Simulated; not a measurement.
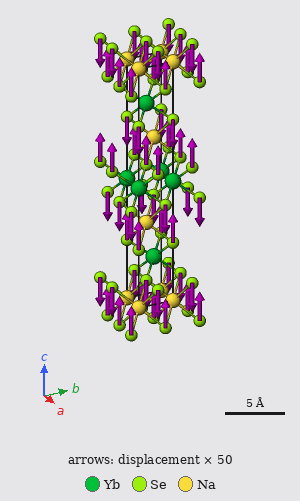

A relaxation of crystalline NaYbSe2 (set up in R-3m). The starting structure is drawn; purple arrows show the displacements (the part carried along by the change of the cell is left out), magnified 50 times.

The picture is a ball-and-stick view of the conventional cell (3 times the calculation's cell), seen slightly off an axis. Lengths and directions refer to the drawn axes.

The run lets cell and atoms move.

The calculation used Kohn-Sham DFT of a periodic cell, PBEsol with D3(BJ), built-in PAW.

Input file:
```yaml
crystal:
  lattice:
    - [2.0284, 1.171097286, 6.924]
    - [-2.0284, 1.171097286, 6.924]
    - [0.0, -2.342194572, 6.924]
  atoms:
    - { symbol: Yb, position: [0.5, 0.5, 0.5], spin: 1.0 }
    - { symbol: Se, position: [0.75762, 0.75762, 0.75762] }
    - { symbol: Se, position: [0.24238, 0.24238, 0.24238] }
    - { symbol: Na, position: [0.0, 0.0, 0.0] }
hamiltonian:
  xc: pbesol
  pseudopotentials: { kind: paw }
  dispersion: d3bj
magnetization:
  spin_polarized: true
kpoints:
  mp_grid: { grid: [8, 8, 8] }
scf:
  occupations: { method: fermi_dirac, width: 0.05 }
output:
  forces: true
  stress: true
relax:
  f_tol: 0.01
  max_steps: 40
  cell: { stress_tol: 0.05 }
```

Launched with:
```bash
dft run input.yaml --threads 2 --pin off --max-ram 5632MiB --backend cpu --events-out ev --progress --plain --runs-dir out
```

> Which element moves most?

Selenium: up to 0.051 Å, against 0.000 Å for sodium.

> What happened in the run?

After 4 accepted moves (5 points after the start) the energy has fallen by 14.2 meV per atom. The largest force component goes from 0.049 to 0.0022 eV/Å. The pressure goes from −2.47 to 0.01 GPa. The SCF was repeated once at an unchanged geometry on a basis and grid sized afresh for the cell, which shifted the energy by 0.1 meV per atom at most. The largest moves relative to the cell, 0.051 Å, are those of Se atoms. Na and Yb stay in place. Cell: a = b 4.057 → 3.985 Å (−1.8 %), c 20.772 → 20.107 Å (−3.2 %). Volume −6.6 %. Among the contacts that change: Na–Se 3.009 → 2.908 Å, Se–Yb 2.821 → 2.788 Å. The space group stays R-3m (No. 166). Cost: 110 s on 2 threads of Intel(R) Xeon(R) Platinum 8175M CPU @ 2.50GHz (Skylake/Cascade Lake), with other jobs on the host, peak memory 0.73 GiB.

Limits of the set-up: 4f states are treated without a Hubbard U.
